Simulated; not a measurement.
```
CELL_PARAMETERS angstrom
1.58271 -1.58586 -2.22801
-1.68383 1.68384 -2.39284
3.47826 3.47456 -0.00281
ATOMIC_POSITIONS crystal
Sn 0.00000 0.00000 0.00000
Sn 0.50000 0.50000 0.50000
```

Space group Immm (the run itself found P-1); a cell that goes back to a database of computed crystals (as listed there, or changed since), not necessarily the ambient phase.

Theory: Kohn-Sham DFT of a periodic cell, HSEsol, built-in PAW.

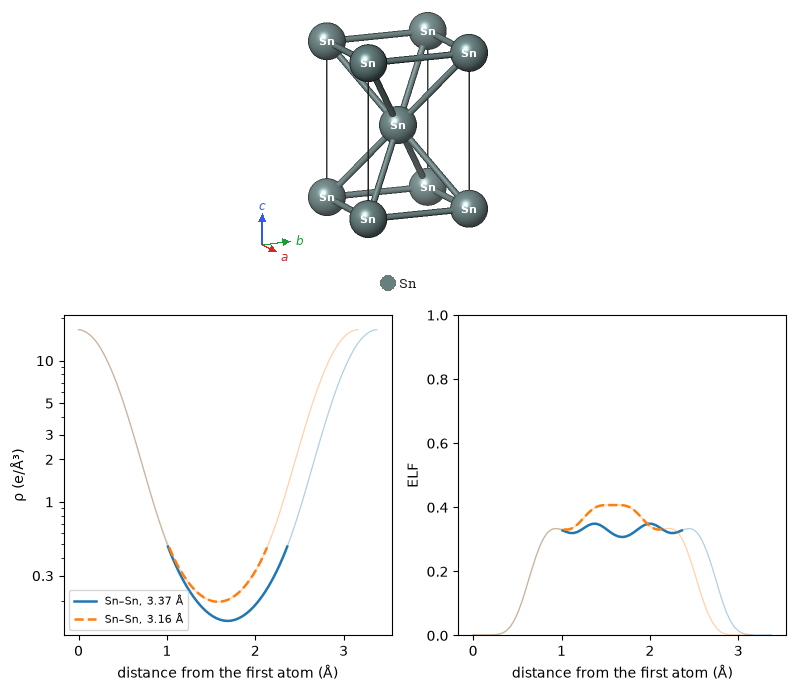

Sn. Valence pseudo-density and ELF along straight lines between neighbouring atoms. Thin, pale parts lie inside the atomic spheres. The structure is drawn too.

Core electrons are frozen (PAW), and the valence fields are smoothed inside the atomic spheres.

Compare the contacts.

Sn–Sn (3.37 Å): the density is about 0.14 e/Å³ at the midpoint; the ELF is about 0.30 at the midpoint.
Sn–Sn (3.16 Å): ρ is about 0.2 e/Å³ halfway; the ELF is about 0.40 at the midpoint.

Time and hardware: a run of the HSEsol cell relaxation behind this took 92 s on 2 threads of Arm Neoverse V1, with a peak memory of 0.71 GiB. The host was shared, and the program was a development build.
